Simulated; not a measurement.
System: BN, space group R3m (No. 160).

The given structure:
```xyz
2
Lattice="2.4803 0.0023 -0.2358 -1.2309 2.1533 0.2358 -0.9670 -0.8794 2.9831" Properties=species:S:1:pos:R:3 pbc="T T T"
B     1.2441    2.1423   -0.0140
N     0.2699   -0.1728    2.8794
```

Calculation: proper piezoelectric stress tensor of an insulator from Berry phases at small strains, Voigt columns xx yy zz yz xz xy, Cartesian axes of the cell vectors; plane waves with PAW datasets, Γ-centred k mesh. Level: PBE with D3(BJ), no spin polarisation.

```
         setting     value
     wave cutoff    420 eV
          k mesh  12×12×12
     occupations     fixed
        pressure     7 GPa
            ions   relaxed
strain amplitude     0.002
```

Describe the result: the piezoelectric tensor e in Voigt notation.

The largest component is e33 = −0.427 C/m². 17 components exceed 1 % of the largest: e11 = 0.014, e12 = 0.014, e13 = −0.043, e14 = 0.039, e15 = 0.007, e16 = −0.382, e21 = −0.388, e22 = 0.372, e23 = 0.025, e24 = 0.051, e25 = 0.039, e31 = 0.108, e32 = 0.153, e33 = −0.427, e34 = 0.028, e35 = −0.049, e36 = 0.039 C/m².

|  | xx | yy | zz | yz | xz | xy |
| --- | --- | --- | --- | --- | --- | --- |
| x | 0.014 | 0.014 | −0.043 | 0.039 | 0.007 | −0.382 |
| y | −0.388 | 0.372 | 0.025 | 0.051 | 0.039 | 0.004 |
| z | 0.108 | 0.153 | −0.427 | 0.028 | −0.049 | 0.039 |

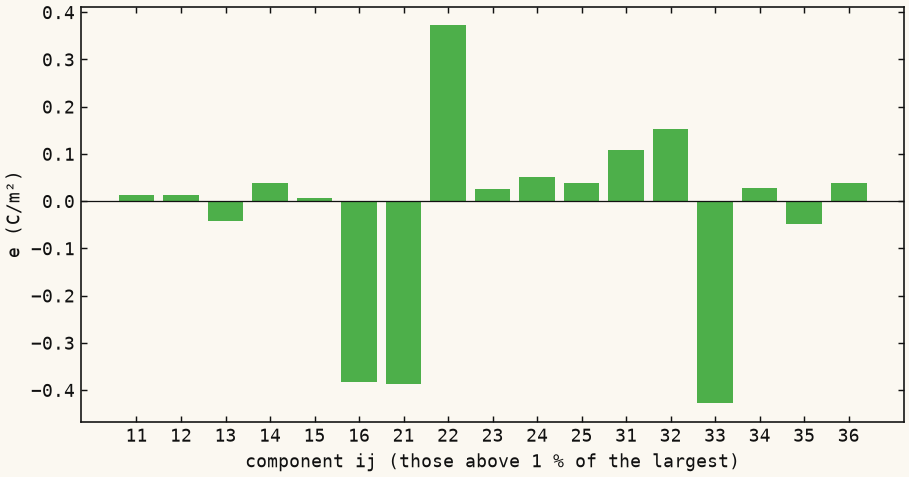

The PBE+D3(BJ) elastic-constant run behind this (2 atoms in its input) took 4.9 min (wall time) on one thread of AMD EPYC 7R43 (Zen 3), with a peak memory of 0.54 GiB. Command: `dft run input.yaml --threads 1 --pin off --max-ram 3072MiB --backend cpu --events-out ev --progress --plain --runs-dir out`. The host was shared, and the program was a development build.
